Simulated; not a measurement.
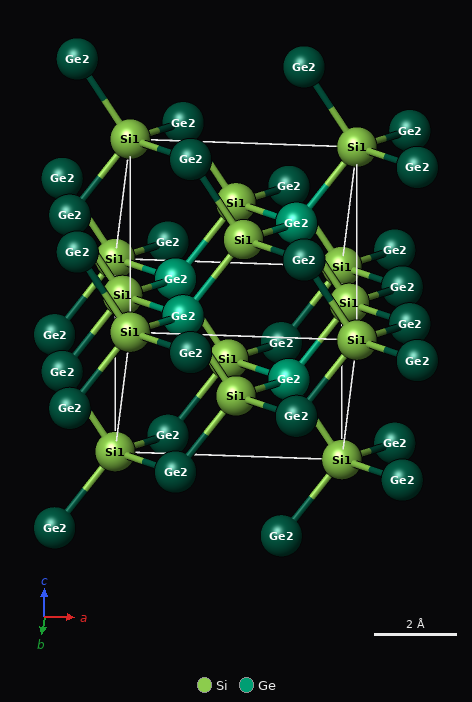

Fig. 1: The input geometry of run A (ball-and-stick view of the cell 4 times as large as that of the calculation, set on its symmetry axes, seen at an oblique angle; neighbours outside the cell are drawn fainter; atoms are numbered from 1 in the order of the input). Near neighbours in the crystal (not all of them lie inside the picture): Si has 4 Ge at 2.42 Å; Ge has 4 Si at 2.42 Å.

**What a change does: geometry relaxation on GeSi**

System: GeSi (F-43m, 2 atoms in the cell).
Method of run A: DFT, r2SCAN, plane waves, PAW, no spin polarisation.

The structure derives from a Materials Project entry. The geometry comes from this level: PBE. Text and figures count atoms from 1; the logs count them from 0 in places.

**Input file, run A**
```yaml
crystal:
  lattice:
    - [0.0, 2.7991202652, 2.7991202652]
    - [2.7991202652, 0.0, 2.7991202652]
    - [2.7991202652, 2.7991202652, 0.0]
  atoms:
    - { symbol: Si, position: [0.0, 0.0, 0.0] }
    - { symbol: Ge, position: [0.75, 0.75, 0.75] }
kpoints:
  mp_grid: { grid: [8, 8, 8] }
hamiltonian:
  xc: r2scan
scf:
  occupations: { method: fermi_dirac, width: 0.02 }
relax:
  f_tol: 0.005
  cell: {}
```

Command:
```bash
dft run input.yaml --threads 2 --pin off --max-ram 2211MiB --backend cpu --events-out ev --progress --plain --runs-dir out
```

Hardware: 2 threads of Arm Neoverse N1, 16 GiB of memory available, shared host.

**Output, shortened to warnings, some set-up lines, iterations and results (run A)**
```
Basis set: ecut = 500 eV, 1139 PW (Γ), exchange–correlation on 120×120×120 points (64 copies of the dense FFT grid, shifted against one another)
Symmetry: 24 space group operations
k-points: 29 of 512 (time reversal used)
Initial density: superposition of atomic densities (neutral atoms: chi_scale 0, normalization atom), corrected by the library's trained network
[...]
SCF iter   1: F=—  HF=-4941.925065 eV  |F-HF|=—  |Δ(HF+E_count)|=         —  Δρ=5.42e-3  dr2=1.25e-2  dr2_τ=7.04e-3  ethr=1.77e-3  ⟨swp⟩=6.0  Hψ=2473  notcnv=0
SCF iter   2: F=—  HF=-4941.932636 eV  |F-HF|=—  |Δ(HF+E_count)|=   7.57e-3  Δρ=1.73e-3  dr2=1.28e-3  dr2_τ=2.67e-5  ethr=6.92e-5  ⟨swp⟩=2.7  Hψ=1017  notcnv=0
SCF iter   3: F=—  HF=-4941.932254 eV  |F-HF|=—  |Δ(HF+E_count)|=   3.82e-4  Δρ=1.02e-3  dr2=2.40e-4  dr2_τ=2.11e-6  ethr=7.11e-6  ⟨swp⟩=2.0  Hψ=749  notcnv=0
SCF iter   4: F=—  HF=-4941.932307 eV  |F-HF|=—  |Δ(HF+E_count)|=   5.25e-5  Δρ=7.99e-5  dr2=1.76e-6  dr2_τ=4.14e-8  ethr=1.33e-6  ⟨swp⟩=2.0  Hψ=493  notcnv=0
SCF iter   5: F=—  HF=-4941.932306 eV  |F-HF|=—  |Δ(HF+E_count)|=   8.29e-7  Δρ=1.39e-5  dr2=3.87e-8  dr2_τ=9.02e-10  ethr=9.77e-9  ⟨swp⟩=2.0  Hψ=638  notcnv=0
[... 20 lines ...]
SCF iter   4: F=—  HF=-4941.941326 eV  |F-HF|=—  |Δ(HF+E_count)|=   3.36e-9  Δρ=9.09e-7  dr2=1.32e-10  dr2_τ=5.06e-12  ethr=1.85e-11  ⟨swp⟩=2.0  Hψ=638  notcnv=0
SCF iter   5: F=—  HF=-4941.941326 eV  |F-HF|=—  |Δ(HF+E_count)|=  9.00e-11  Δρ=2.02e-7  dr2=1.52e-11  dr2_τ=6.96e-13  ethr=1.00e-12  ⟨swp⟩=5.9  Hψ=1586  notcnv=0
SCF iter   6: F=-4941.941326 eV  HF=-4941.941326 eV  |F-HF|=5.46e-12  |Δ(HF+E_count)|=  1.46e-11  Δρ=4.87e-8  dr2=9.18e-13  dr2_τ=1.68e-14  ethr=1.00e-12  ⟨swp⟩=5.0  Hψ=1508  …
SCF 4 converged in 6 iterations: F = -4941.941326 eV  dr2 = 9.18e-13
relax step   4: F+E_penalty+E_count = -4941.94132624 eV  Δ(F+E_penalty+E_count) = +2.216e-4 eV  max|allowed force component| = 7.980e-17 eV/Å  Δτ_max = 0.0000 Å  P = +0.016 …
basis re-selected at this cell: Δ(F+E_penalty+E_count) = +2.216e-4 eV, ΔP = -0.003 GPa vs the last step (what re-selecting the basis moved, of the pressure what is left beyond the Pulay correction that the steps carried, after the strain that the cell walked since its last selection, with what the …
SCF converged after 6 iterations
Free energy (F): -4941.941326 eV
Harris-Foulkes:  -4941.941326 eV  (|F-HF|=5.46e-12)
Internal energy: -4941.941326 eV  (E = F + TS)
E sigma→0 (E₀):  -4941.941326 eV
Fermi energy:    7.741056 eV
--- Per-component energies (eV) ---
  E_band       = -161.458426
  E_kinetic    = 151.524272
  E_local      = -2651.007994  (includes V_loc(G=0)·N_el)
  E_nonlocal   = 445.314953
  E_hartree    = 1166.854325
  E_xc         = -120.702331
  E_vxc        = -117.784985  (∫ρ·V_xc dr)
  E_paw        = -2553.992528  (= ΣΔE_a)
  E_vpaw       = -328.970134  (= ΣTr[D̂ρ^β])
  E_aug_tail   = 0.000022  (compensation charges beyond the density's cutoff)
  E_vtau       = 5.756813  (kinetic-family band-sum trace: ∫τ·v_τ [+ j·A + Jᵃ·Aᵃ] dr)
  E_ewald      = -1378.769847
  E_core_change = -1.162199  (= ΣΔE_core)
  E_smearing   = -0.000000  (= −TS)
  E_closure    = 0.000000  (closes the sum)
  Σ components = -4941.941326   (vs F -4941.941326, Δ=0.00e0)
--- Forces (eV/Å), atoms counted from 1 ---
  atom   1  Si    -0.00000000     0.00000000     0.00000000
  atom   2  Ge    -0.00000000    -0.00000000    -0.00000000
  max |Σ_I F_I| component: 1.02e-16 eV/Å
--- Stress (GPa, compression-positive) ---
        0.016008       0.000000       0.000000
        0.000000       0.016008       0.000000
       -0.000000       0.000000       0.016008
  P = ⅓ Tr σ = 0.0160 GPa (0.160 kbar)
--- Relaxed structure (3 steps of the walk, 3 accepted, 1 SCFs on fresh bases) ---
  F+E_penalty+E_count = -4941.94132624 eV   max|allowed force component| = 7.980e-17 eV/Å   (the final SCF, on the basis selected at the relaxed cell)
  cell:  # Å, volume = 42.6155 Å³
    - [4.585834829606033e-34, 2.7723359475517046, 2.7723359475517046]
    - [2.7723359475517046, 7.795919210330253e-33, 2.7723359475517046]
    - [2.7723359475517046, 2.7723359475517046, 5.9106315581588834e-33]
  atoms:
    - { symbol: Si, position: [1.0406730561387864e-33, -1.0865429429107439e-33, -9.77601961827345e-34] }
[...]
```

For run B the input was changed thus:
```diff
-  xc: r2scan
+  xc: pbesol
```

Predict how the results change.

The total energies belong to different methods, so their difference says nothing on which is more stable or more accurate. The volume per atom goes from 21.31 to 21.24 Å³. The functional changes from r2SCAN to PBEsol. The SCF takes 18 iterations over all geometry steps against 22. The default cutoff goes from 500 to 420 eV with the change. On the same kind of shared host run B took about 0.42 times as long.

**Output, shortened to warnings, some set-up lines, iterations and results (run B)**
```
Basis set: ecut = 420 eV, 869 PW (Γ), exchange–correlation on 54×54×54 points (8 copies of the dense FFT grid, shifted against one another)
Symmetry: 24 space group operations
k-points: 29 of 512 (time reversal used)
Initial density: superposition of atomic densities (neutral atoms: chi_scale 0, normalization atom), corrected by the library's trained network
[...]
SCF iter   1: F=—  HF=-4874.941555 eV  |F-HF|=—  |Δ(HF+E_count)|=         —  Δρ=2.93e-3  dr2=4.88e-3  ethr=1.77e-3  ⟨swp⟩=6.2  Hψ=2449  notcnv=0
SCF iter   2: F=—  HF=-4874.940085 eV  |F-HF|=—  |Δ(HF+E_count)|=   1.47e-3  Δρ=1.25e-3  dr2=6.32e-4  ethr=2.71e-5  ⟨swp⟩=2.1  Hψ=746  notcnv=0
SCF iter   3: F=—  HF=-4874.940089 eV  |F-HF|=—  |Δ(HF+E_count)|=   3.98e-6  Δρ=3.25e-4  dr2=4.78e-5  ethr=3.51e-6  ⟨swp⟩=2.0  Hψ=644  notcnv=0
SCF iter   4: F=—  HF=-4874.940055 eV  |F-HF|=—  |Δ(HF+E_count)|=   3.41e-5  Δρ=1.27e-4  dr2=5.06e-6  ethr=2.65e-7  ⟨swp⟩=2.0  Hψ=638  notcnv=0
SCF iter   5: F=—  HF=-4874.940057 eV  |F-HF|=—  |Δ(HF+E_count)|=   2.69e-6  Δρ=4.48e-5  dr2=3.87e-7  ethr=2.81e-8  ⟨swp⟩=2.0  Hψ=605  notcnv=0
[... 16 lines ...]
SCF iter   3: F=—  HF=-4874.950488 eV  |F-HF|=—  |Δ(HF+E_count)|=   2.82e-8  Δρ=3.81e-6  dr2=4.48e-9  ethr=2.10e-10  ⟨swp⟩=2.2  Hψ=504  notcnv=0
SCF iter   4: F=—  HF=-4874.950488 eV  |F-HF|=—  |Δ(HF+E_count)|=   2.19e-9  Δρ=9.59e-7  dr2=3.79e-10  ethr=2.49e-11  ⟨swp⟩=2.0  Hψ=636  notcnv=0
SCF iter   5: F=-4874.950488 eV  HF=-4874.950488 eV  |F-HF|=1.09e-11  |Δ(HF+E_count)|=  6.18e-11  Δρ=1.50e-7  dr2=9.53e-12  ethr=1.00e-12  ⟨swp⟩=4.0  Hψ=1768  notcnv=0
SCF 4 converged in 5 iterations: F = -4874.950488 eV  dr2 = 9.53e-12
relax step   4: F+E_penalty+E_count = -4874.95048828 eV  Δ(F+E_penalty+E_count) = +1.884e-4 eV  max|allowed force component| = 4.163e-17 eV/Å  Δτ_max = 0.0000 Å  P = +0.023 …
basis re-selected at this cell: Δ(F+E_penalty+E_count) = +1.884e-4 eV, ΔP = -0.004 GPa vs the last step (what re-selecting the basis moved, of the pressure what is left beyond the Pulay correction that the steps carried, after the strain that the cell walked since its last selection, with what the …
SCF converged after 5 iterations
Free energy (F): -4874.950488 eV
Harris-Foulkes:  -4874.950488 eV  (|F-HF|=1.09e-11)
Internal energy: -4874.950488 eV  (E = F + TS)
E sigma→0 (E₀):  -4874.950488 eV
Entropy (-TS):   -0.000000 eV (-0.000 meV/atom)
Fermi energy:    7.667083 eV
--- Per-component energies (eV) ---
  E_band       = -152.774833
  E_kinetic    = 151.885776
  E_local      = -2649.309267  (includes V_loc(G=0)·N_el)
  E_nonlocal   = 446.666774
  E_hartree    = 1163.227133
  E_xc         = -129.686736
  E_vxc        = -111.637816  (∫ρ·V_xc dr)
  E_paw        = -2478.554143  (= ΣΔE_a)
  E_vpaw       = -316.834759  (= ΣTr[D̂ρ^β])
  E_aug_tail   = 0.000259  (compensation charges beyond the density's cutoff)
  E_ewald      = -1380.129780
  E_core_change = 0.949497  (= ΣΔE_core)
  E_smearing   = -0.000000  (= −TS)
  E_closure    = -0.000000  (closes the sum)
  Σ components = -4874.950488   (vs F -4874.950488, Δ=0.00e0)
--- Forces (eV/Å), atoms counted from 1 ---
  atom   1  Si    -0.00000000    -0.00000000     0.00000000
  atom   2  Ge     0.00000000    -0.00000000    -0.00000000
  max |Σ_I F_I| component: 4.05e-17 eV/Å
--- Stress (GPa, compression-positive) ---
        0.023458       0.000000       0.000000
        0.000000       0.023458       0.000000
        0.000000       0.000000       0.023458
  P = ⅓ Tr σ = 0.0235 GPa (0.235 kbar)
--- Relaxed structure (3 steps of the walk, 3 accepted, 1 SCFs on fresh bases) ---
  F+E_penalty+E_count = -4874.95048828 eV   max|allowed force component| = 4.163e-17 eV/Å   (the final SCF, on the basis selected at the relaxed cell)
  cell:  # Å, volume = 42.4896 Å³
    - [1.4489964218546832e-33, 2.769604180729107, 2.769604180729107]
    - [2.769604180729107, 6.420168761448444e-33, 2.769604180729107]
    - [2.769604180729107, 2.769604180729107, 5.015756844881595e-33]
  atoms:
    - { symbol: Si, position: [1.1281125277978303e-33, -1.151047471183809e-33, -9.58967320326237e-34] }
    - { symbol: Ge, position: [0.7500000000000001, 0.7500000000000001, 0.7500000000000001] }
```

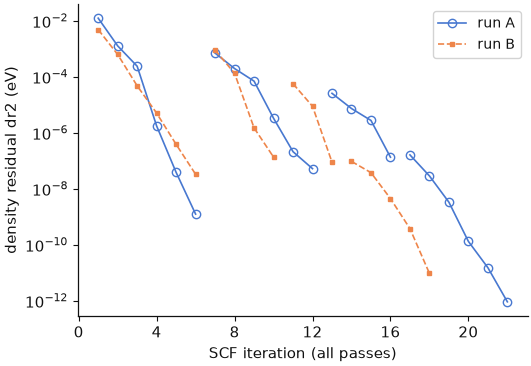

Fig. 2: Convergence of the two runs: density residual dr2 against the SCF iteration. A break in a curve parts two SCF passes. Run A takes 22 iterations in all, and run B takes 18.

**The two runs side by side**

```csv
quantity,run A,run B
outcome,converged,converged
free energy per atom (eV),−2470.9707,−2437.4752
pressure (GPa),0.02,0.02
volume per atom (Å³),21.31,21.24
largest force (eV/Å),0.000,0.000
SCF iterations,22,18
irreducible k-points,29,29
wall time (shared host),12 s,5.1 s
```
